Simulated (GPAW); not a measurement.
Input

```
from ase import Atoms
from ase.dft.bandgap import bandgap
from ase.io import write
from ase.units import Bohr, GPa
from gpaw import GPAW, PW, setup_paths
from gpaw.elf import elf_from_dft_calculation

setup_paths.insert(0, '.')

atoms = Atoms(['Ti', 'Ti', 'Ti', 'Ti', 'Al', 'Al', 'C', 'C'],
              cell=[[3.0574483753, 0.0, 0.0],
                    [-1.5287241877, 2.6478279638, 0.0],
                    [0.0, 0.0, 13.68598019]],
              scaled_positions=[[0.3333333333, 0.6666666667, 0.41598689],
                                [0.6666666667, 0.3333333333, 0.91598689],
                                [0.6666666667, 0.3333333333, 0.58401311],
                                [0.3333333333, 0.6666666667, 0.08401311],
                                [0.6666666667, 0.3333333333, 0.25],
                                [0.3333333333, 0.6666666667, 0.75],
                                [0.0, 0.0, 0.5],
                                [0.0, 0.0, 0.0]],
              pbc=True)

calc = GPAW(mode=PW(800),
            xc='PBEsol',
            kpts={'size': (10, 10, 2), 'gamma': True},
            occupations={'name': 'fermi-dirac', 'width': 0.05},
            nbands=57,
            convergence={'density': 1e-05, 'energy': 1e-05},
            maxiter=150,
            txt='gpaw.txt')
atoms.calc = calc
energy = atoms.get_potential_energy()
forces = atoms.get_forces()
stress = atoms.get_stress()
calc.write('gs.gpw')
write('result.traj', atoms)
print(f'Energy: {energy:.6f} eV')
print('Forces (eV/A):')
print(forces.round(4))
print('Stress (GPa):', (stress / GPa).round(3))
print('Fermi level:', round(calc.get_fermi_level(), 4), 'eV')
print(f'Gap: {bandgap(calc)[0]:.4f} eV, direct: {bandgap(calc, direct=True)[0]:.4f} eV')

# fields on the real-space grid
write('density.cube', atoms, data=calc.get_pseudo_density() * Bohr**3)
write('potential.cube', atoms, data=calc.get_electrostatic_potential())
write('elf.cube', atoms, data=elf_from_dft_calculation(calc).data)
```

Launched as:

```sh
gpaw-setup -f PBEsol Al C Ti
OMP_NUM_THREADS=1 python run.py
```

Below, planes, directions and counts refer to the conventional cell (a = 3.06 Å, b = 3.06 Å, c = 13.69 Å, α = 90.00°, β = 90.00°, γ = 120.00°).

Space group P6₃/mmc; a structure from a database of computed crystals, not necessarily the ambient phase; computed pressure about −3 GPa in this cell.

The calculation used Kohn-Sham DFT of a periodic cell, PBEsol, PAW data sets made by gpaw-setup for the functional (GPAW).

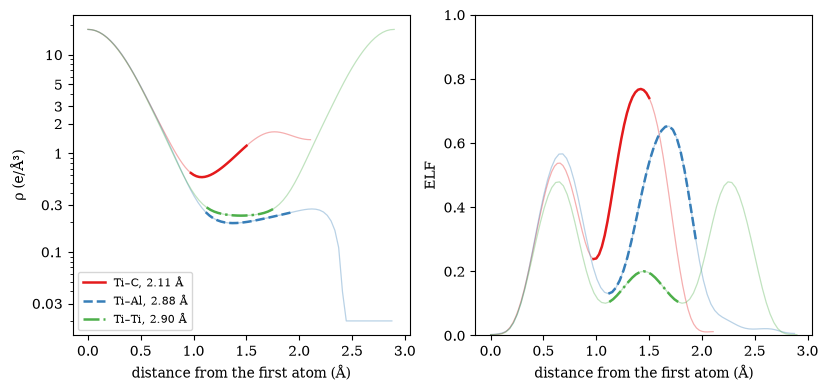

Ti2AlC. Valence electron density and electron localisation function along straight lines between neighbouring atoms. Thin, pale parts lie inside the atomic spheres.

Core electrons are frozen (PAW), and the valence fields are smoothed inside the atomic spheres.

What can be read from the curves?

Ti–C (2.11 Å): the density is about 0.58 e/Å³ at the midpoint; the ELF peaks at about 0.75 in the valence shell of C, 0.7 Å from its nucleus, and is about 0.30 at the midpoint.
Ti–Al (2.88 Å): the density is about 0.2 e/Å³ at the midpoint; the ELF peaks at about 0.65 between the atoms.
Ti–Ti (2.90 Å): ρ is about 0.23 e/Å³ halfway; the ELF is about 0.20 at the midpoint (no localised pair shows between them).

The PBEsol single point behind this (8 atoms in its input) took 2.9 min (wall time) on one thread of Arm Neoverse V2. The host was shared with other jobs, which can slow a run.
